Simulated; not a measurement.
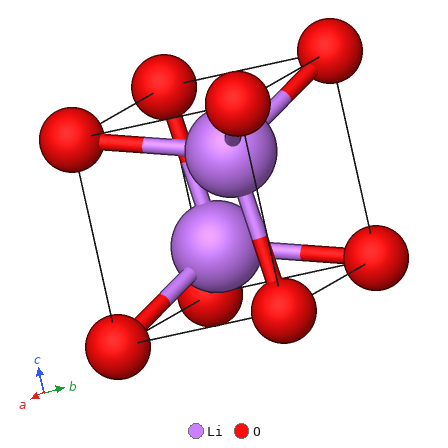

System: Li₂O, space group Fm-3m (No. 225). The picture shows the cell.

The given structure:
```yaml
crystal:
  lattice:
    - [0.00000, 2.30950, 2.30950]
    - [2.30950, 0.00000, 2.30950]
    - [2.30950, 2.30950, 0.00000]
  atoms:
    - { symbol: Li, position: [0.25000, 0.25000, 0.25000] }
    - { symbol: Li, position: [0.75000, 0.75000, 0.75000] }
    - { symbol: O, position: [0.00000, 0.00000, 0.00000] }
```

How it was computed, with an electronic-structure code: all atoms of one element of a crystal moved along a line, all else fixed, by plane-wave density functional theory with PAW datasets, free energies less that of the undisturbed cell, pressure positive in compression; scalar-relativistic. Level: PBEsol, no spin polarisation.

```csv
setting,value
wave cutoff,420 eV
k mesh,8×8×8
occupations,Gaussian
smearing width,0.05 eV
k shift,"(0, 0, 0) (mesh steps)"
start,as given
moved element,O
direction,"(0, 0, 1) (Cartesian unit vector)"
```

The points at displacement −0.225, −0.075, 0.15 and 0.3 follow from computed ones by symmetry.

Describe the result: the energy change, force along the direction (sum over moved atoms), pressure and gap on the k mesh against displacement. The displacement takes the values −0.3000, −0.2250, −0.1500, −0.0750, 0.0000, 0.0375, 0.0750, 0.1125, 0.1500, 0.1875, 0.2250, 0.2625, 0.3000 Å.

The energy rises on both sides of the starting structure, which is therefore the lowest of these points. The energy change is 0.2151 eV/cell at displacement −0.3000 Å and 0.2151 eV/cell at 0.3000 Å; the lowest computed point is at displacement 0.0000 Å (0.0000 eV/cell). The force along the direction (sum over moved atoms) falls from 1.40 eV/Å at displacement −0.3000 Å to −1.40 eV/Å at 0.3000 Å, and changes sign near 0.000 Å. The pressure goes from 2.415 GPa at displacement −0.3000 Å to 2.415 GPa at 0.3000 Å, not monotonically, with a low of −2.013 GPa at 0.0000 Å, and changes sign near −0.197 Å and 0.200 Å.

```json
{"displacement (Å)": "-0.3000", "energy change (eV/cell)": "0.2151", "force along the direction (sum over moved atoms) (eV/Å)": "1.40", "pressure (GPa)": "2.415", "gap on the k mesh (eV)": "4.613"}
{"displacement (Å)": "-0.2250", "energy change (eV/cell)": "0.1222", "force along the direction (sum over moved atoms) (eV/Å)": "1.07", "pressure (GPa)": "0.511", "gap on the k mesh (eV)": "4.705"}
{"displacement (Å)": "-0.1500", "energy change (eV/cell)": "0.0546", "force along the direction (sum over moved atoms) (eV/Å)": "0.72", "pressure (GPa)": "-0.881", "gap on the k mesh (eV)": "4.775"}
{"displacement (Å)": "-0.0750", "energy change (eV/cell)": "0.0137", "force along the direction (sum over moved atoms) (eV/Å)": "0.37", "pressure (GPa)": "-1.729", "gap on the k mesh (eV)": "4.819"}
{"displacement (Å)": "0.0000", "energy change (eV/cell)": "0.0000", "force along the direction (sum over moved atoms) (eV/Å)": "0.00", "pressure (GPa)": "-2.013", "gap on the k mesh (eV)": "4.834"}
{"displacement (Å)": "0.0375", "energy change (eV/cell)": "0.0034", "force along the direction (sum over moved atoms) (eV/Å)": "-0.18", "pressure (GPa)": "-1.942", "gap on the k mesh (eV)": "4.830"}
{"displacement (Å)": "0.0750", "energy change (eV/cell)": "0.0137", "force along the direction (sum over moved atoms) (eV/Å)": "-0.37", "pressure (GPa)": "-1.729", "gap on the k mesh (eV)": "4.819"}
{"displacement (Å)": "0.1125", "energy change (eV/cell)": "0.0308", "force along the direction (sum over moved atoms) (eV/Å)": "-0.55", "pressure (GPa)": "-1.375", "gap on the k mesh (eV)": "4.800"}
{"displacement (Å)": "0.1500", "energy change (eV/cell)": "0.0546", "force along the direction (sum over moved atoms) (eV/Å)": "-0.72", "pressure (GPa)": "-0.881", "gap on the k mesh (eV)": "4.775"}
{"displacement (Å)": "0.1875", "energy change (eV/cell)": "0.0851", "force along the direction (sum over moved atoms) (eV/Å)": "-0.90", "pressure (GPa)": "-0.252", "gap on the k mesh (eV)": "4.743"}
{"displacement (Å)": "0.2250", "energy change (eV/cell)": "0.1222", "force along the direction (sum over moved atoms) (eV/Å)": "-1.07", "pressure (GPa)": "0.511", "gap on the k mesh (eV)": "4.705"}
{"displacement (Å)": "0.2625", "energy change (eV/cell)": "0.1656", "force along the direction (sum over moved atoms) (eV/Å)": "-1.24", "pressure (GPa)": "1.402", "gap on the k mesh (eV)": "4.661"}
{"displacement (Å)": "0.3000", "energy change (eV/cell)": "0.2151", "force along the direction (sum over moved atoms) (eV/Å)": "-1.40", "pressure (GPa)": "2.415", "gap on the k mesh (eV)": "4.613"}
```

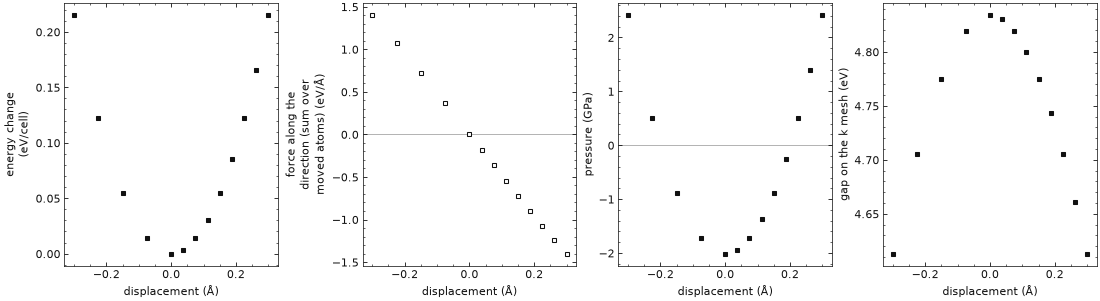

Limits of the calculation: reference crystal is not relaxed.

Run times: 9 of the runs behind this (PBEsol single point; inputs of 3 atoms) needed 0.52 to 1.2 s of wall time each (median 1.1 s), on one thread (processor not recorded). The program was a development build.
